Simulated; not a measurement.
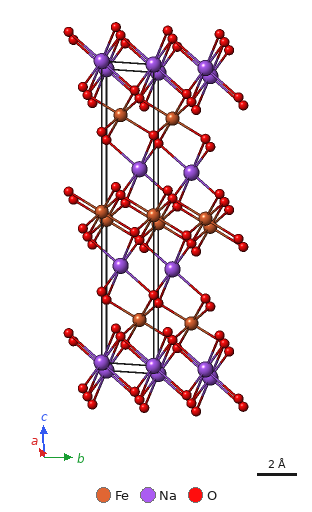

This is the input geometry for a relaxation of solid NaFeO2 (set up in R-3m). The picture is a ball-and-stick view of the conventional cell (3 times the calculation's cell), repeated 1 × 2 × 1 with one cell outlined, seen from a free direction. Lengths and directions refer to the drawn axes.

The run lets cell and atoms move.

Level of theory: Kohn-Sham DFT of a periodic cell, PBEsol, built-in PAW.

Input file:
```yaml
crystal:
  lattice:
    - [1.5090029946, 0.8712232851, 5.337054717]
    - [-1.5090029946, 0.8712232851, 5.337054717]
    - [0.0, -1.7424465703, 5.337054717]
  atoms:
    - { symbol: Fe, position: [0.5, 0.5, 0.5], spin: 3.0 }
    - { symbol: Na, position: [0.0, 0.0, 0.0] }
    - { symbol: O, position: [0.23486116, 0.23486116, 0.23486116] }
    - { symbol: O, position: [0.76513884, 0.76513884, 0.76513884] }
hamiltonian:
  xc: pbesol
  pseudopotentials: { kind: paw }
magnetization:
  spin_polarized: true
kpoints:
  mp_grid: { grid: [10, 10, 10] }
scf:
  occupations: { method: fermi_dirac, width: 0.05 }
output:
  forces: true
  stress: true
  write_density: true
  write_potential: true
  elf: true
  volumetric_format: npy
relax:
  f_tol: 0.01
  max_steps: 40
  cell: { stress_tol: 0.05 }
```

Launched with:
```bash
dft run input.yaml --threads 2 --pin off --max-ram 5632MiB --backend cpu --events-out ev --progress --plain --runs-dir out
```

> Predict the outcome.

The energy falls by 0.5 meV per atom in 3 accepted moves (5 points after the start). Largest force component: 0.098 eV/Å at the start, 0.00013 eV/Å at the end. Pressure: −0.73 GPa at the start and 0.00 GPa at the end. At 2 points the geometry stayed and the basis and grid were re-selected for the new cell (energy shift of 0.1 meV per atom at most each time). The largest moves relative to the cell, 0.006 Å, are those of O atoms. Na and Fe stay in place. Cell: a = b 3.018 → 3.006 Å (−0.4 %), c 16.011 → 16.088 Å (+0.5 %). Volume −0.3 %. Among the contacts that change: Na–Na 3.018 → 3.006 Å, Fe–O 2.056 → 2.050 Å, Na–O 2.350 → 2.354 Å. The space group stays R-3m (No. 166).

Limits of the set-up: only the magnetic order of this start and cell was tried (total moment 4.7 μB per cell).

The PBEsol cell relaxation behind this (4 atoms in its input) took 31 s of wall time on 2 threads of Intel Xeon 6975P-C (Granite Rapids), with a peak memory of 0.56 GiB. The host was shared, and the program was a development build.
